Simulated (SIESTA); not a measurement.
**MgO: 7 runs along one coordinate**

System: MgO (P-6m2, 2 atoms in the cell).
Method: Kohn-Sham DFT of a periodic cell, LDA, PseudoDojo 0.4 standard, converted to PSML, no spin polarisation (SIESTA 5.4.2).

The 7 runs differ only in the geometry, by an even scaling of the cell at fixed fractional positions. The structure derives from a Materials Project entry.

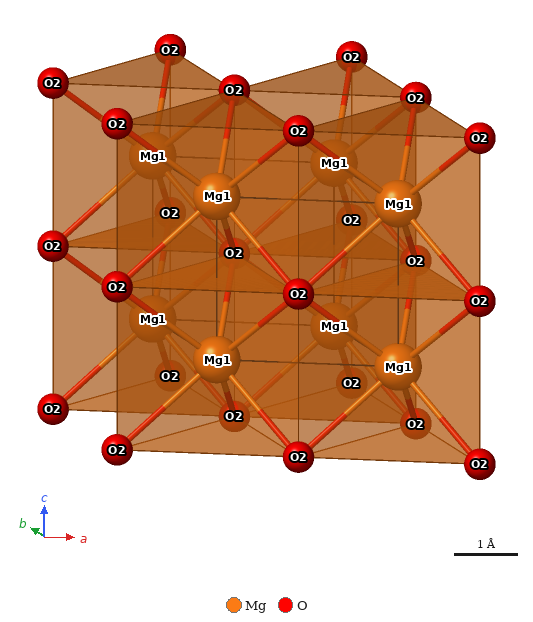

Figure 1. The structure of run 4 (polyhedral view of the cell of the calculation, seen slightly off an axis; polyhedra are completed across the faces of the cell; atoms are numbered from 1 in the order of the input). An atom can appear more than once, as a periodic image.

## Input of run 4
```
SystemName                      MgO
SystemLabel                     MgO
NumberOfSpecies                 2
NumberOfAtoms                   2
%block ChemicalSpeciesLabel
  1  12 Mg
  2   8 O
%endblock ChemicalSpeciesLabel

LatticeConstant                 1.0 Ang
%block LatticeVectors
     2.9380209034     0.0000000000     0.0000000000
    -1.4690104517     2.5444007392     0.0000000000
     0.0000000000     0.0000000000     2.6796800000
%endblock LatticeVectors
AtomicCoordinatesFormat         Fractional
%block AtomicCoordinatesAndAtomicSpecies
     0.0000000000     0.0000000000     0.0000000000  1  Mg
     0.3333333333     0.6666666667     0.5000000000  2  O
%endblock AtomicCoordinatesAndAtomicSpecies

%block kgrid.MonkhorstPack
   10   0   0  0.0
    0  10   0  0.0
    0   0  10  0.0
%endblock kgrid.MonkhorstPack
XC.Functional                   LDA
XC.Authors                      PW92
PAO.BasisSize                   DZP
PAO.EnergyShift                 0.003 Ry
Mesh.Cutoff                     800 Ry
OccupationFunction              FD
ElectronicTemperature           0.05 eV
MaxSCFIterations                120
SCF.MustConverge                false
SCF.Mixer.Method                Pulay
SCF.Mixer.Weight                0.25
SCF.Mixer.History               8
SCF.DM.Tolerance                5.0e-05
SCF.H.Tolerance                 1.0e-03 eV
WriteForces                     true
Charge.Mulliken                 end
BandLinesScale                  ReciprocalLatticeVectors
%block BandLines
    1    0.000000   0.000000   0.000000  \Gamma
   10    0.500000   0.000000   0.000000  M
    6    0.333333   0.333333   0.000000  K
   11    0.000000   0.000000   0.000000  \Gamma
    9    0.000000   0.000000   0.500000  A
   10    0.500000   0.000000   0.500000  L
    6    0.333333   0.333333   0.500000  H
   11    0.000000   0.000000   0.500000  A
    1    0.500000   0.000000   0.500000  L
    9    0.500000   0.000000   0.000000  M
    1    0.333333   0.333333   0.000000  K
    9    0.333333   0.333333   0.500000  H
%endblock BandLines
%block PAO.Basis
  Mg 4
  n=2 0 2
    2.614 0.000
  n=3 0 2
    8.196 0.000
  n=2 1 2
    2.949 0.000
  n=3 1 1
    8.196
%endblock PAO.Basis
```

Command:
```bash
siesta MgO.fdf > MgO.out 2>&1
```

Run 5 has the same physical settings and fractional positions; its lattice vectors (Å) are:
```
   2.957479    0.000000    0.000000
  -1.478739    2.561252    0.000000
   0.000000    0.000000    2.697427
```

## Results, with one run withheld

| run | volume per atom (Å³) | free energy per atom, from the lowest run given (meV) | pressure (GPa) | gap on the mesh (eV) |
| --- | --- | --- | --- | --- |
| 1 | 9.415 | 2.02 | 3.40 | 3.40 |
| 2 | 9.615 | 0.00 | −0.10 | 3.23 |
| 3 | 9.816 | 2.05 | −3.12 | 3.07 |
| 4 | 10.016 | 7.75 | −5.89 | 2.92 |
| 5 | 10.216 | ? | ? | ? |
| 6 | 10.417 | 28.83 | −10.78 | 2.63 |
| 7 | 10.617 | 43.61 | −12.84 | 2.50 |

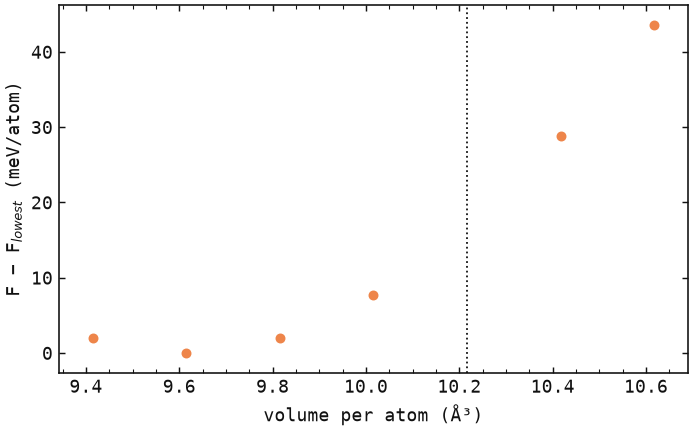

Figure 2. Free energy per atom of the runs given; the dotted line marks run 5.

What should run 5 give?

A cubic polynomial in V^(−2/3) (the Birch–Murnaghan form), fitted to the 6 runs given, misses them by at most 0.01 meV per atom. With x = V^(−2/3) − 0.21591 Å⁻², it reads F = 6.0478 − 2283 x + 2.1655e+05 x² − 1.5404e+05 x³ (meV per atom). At run 5 it gives 16.75 meV per atom, and the run itself gives 16.75. The slope of the fit gives a pressure −dF/dV of −8.46 GPa there, and the run prints −8.45 GPa. The fit has its minimum at 9.611 Å³ per atom, where V d²F/dV² gives 155 GPa. Cell shape and fractional positions are held, so this is the stiffness under even scaling; the relaxed bulk modulus wasn't computed. The gap on the mesh goes, without turning, from 3.40 eV in run 1 to 2.50 eV in run 7; run 5 has 2.77 eV. These are gaps of this functional on this mesh, which can miss the band edges; they aren't the measured gap.

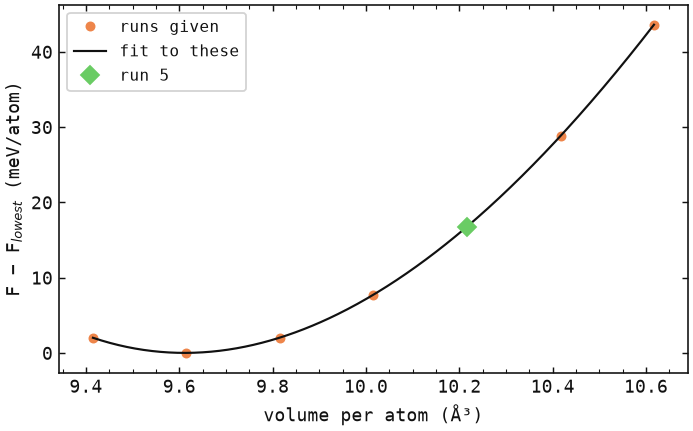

Figure 3. The fit and the withheld run.

## Some lines of the output (run 5)
```
[...]
outcell: Cell volume (Ang**3)        :     20.4326
stepf: Fermi-Dirac step function
siesta: Etot    =     -2061.986448
siesta: FreeEng =     -2061.986448
        iscf     Eharris(eV)        E_KS(eV)     FreeEng(eV)     dDmax    Ef(eV) dHmax(eV)
siesta: E_KS(eV) =            -2064.4814
siesta: E_KS - E_eggbox =     -2064.4814
siesta: Etot    =     -2064.481353
siesta: FreeEng =     -2064.481353
siesta:         Fermi =      -5.965724
siesta: Cell volume =         20.432594 Ang**3
    Orbital volume contribution        =           1.310751 eV
```

Notes: Points of doubt noted for this run: mulliken charges mean little with such far-reaching orbitals. With a small basis of atomic orbitals these values can differ much from converged plane-wave results.

Wall time of the runs with 2 atoms in the input: LDA single point (6 runs), 26 to 31 s each; LDA band structure, 29 s. They ran on one thread of Arm Neoverse V1. Launch command of the longest: `siesta < MgO.fdf > MgO.out 2>&1`. The times give a sense of scale, and aren't a controlled comparison. The hosts were shared with other jobs.
